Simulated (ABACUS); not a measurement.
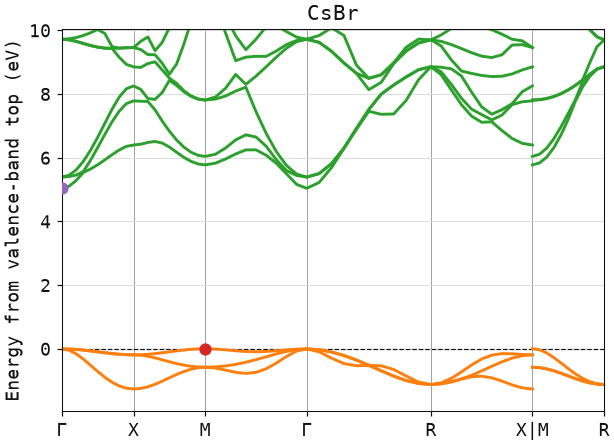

Band structure of CsCl-type CsBr, space group Pm-3m, 2 atoms in the cell (cubic a = 4.326 Å). Computed with ABACUS: r2SCAN, SG15 ONCV 1.2 PBE, no spin polarisation, no spin-orbit coupling, 939 eV cutoff, Fermi-Dirac smearing of 0.05 eV. Energies are counted from the top of the valence band.

The material is gapped. The gap along this path is 5.04 eV, from the valence-band top at M to the conduction-band bottom at Γ; the smallest direct gap, at Γ, is only slightly larger at 5.04 eV. At Γ the top valence band lies only 0.01 eV lower. The top valence level at M is a single band, not degenerate (spin aside). The top valence band spans 1.1 eV and the lowest conduction band 3.8 eV. The direct gaps are 9.98 eV at R, 6.59 eV at X and 5.77 eV at M.

The density is read from an earlier self-consistent run, whose mesh may be coarse. The potentials were made for another functional. Spin-orbit coupling is left out, which matters for Cs and Br. LDA, GGA and most meta-GGA functionals understate gaps.

Timing: the ABACUS run behind this (2 atoms in its input, one SCF iteration) took 28 s (wall time) on 4 MPI ranks of Intel Xeon 6975P-C (Granite Rapids). Launch command: `OMP_NUM_THREADS=1 mpirun -np 4 abacus > log`. The host was shared, so the time is rough.
